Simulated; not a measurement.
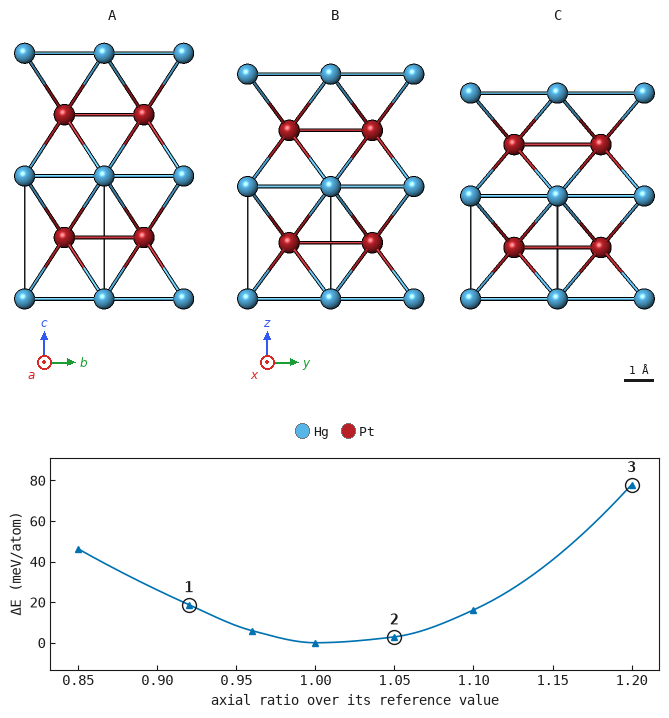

A scan of crystalline HgPt (P4/mmm): the ratio of the cell's length along z to its lengths across, counted as 1 for the reference, is changed at fixed volume (a c/a path), with the atoms kept at their fractional coordinates. x, y and z are the Cartesian axes of the input. The frames are shuffled; the numbered points of the plot belong to them. Style: ball-and-stick. Shown: the cell of the calculation, repeated 3 × 2 × 2 with one cell outlined, along the a axis.

Computed with an electronic-structure code, DFT r2SCAN, scalar-relativistic, plane waves, PAW. Settings: plane-wave cutoff 500 eV; k-point mesh 18 × 18 × 14; occupations gaussian; smearing width 0.15 eV; no spin polarisation. Energies (free energies at the smearing named) are counted from the cell as listed in its source, which wasn't relaxed.

> Match the frames to the points.

Point 1 is frame C (the relative ratio 0.92, 18.8 meV/atom); 2 is frame B (the relative ratio 1.05, 2.9 meV/atom); 3 is frame A (the relative ratio 1.20, 78.0 meV/atom). The lowest computed point lies at the relative ratio 1.00 (0.0 meV/atom). The end points stand at 46.3 meV/atom (0.85) and 78.0 meV/atom (1.20). The unrelaxed reference is under a pressure of 7.6 GPa. The distortion keeps the space group P4/mmm. At the relative ratio 1.20 the cell of the drawing goes a 2.971 → 2.796 Å, b 2.971 → 2.796 Å, c 3.825 → 4.319 Å.

Timing: 7 of the runs behind this (r2SCAN single point; inputs of 2 atoms) needed 12 to 13 s of wall time each (median 12 s), on one thread (processor not recorded). Launch command: `dft run input.yaml --threads 1 --pin off --max-ram 1228MiB --backend cpu --events-out ev --progress --plain --runs-dir out`. The program was a development build.
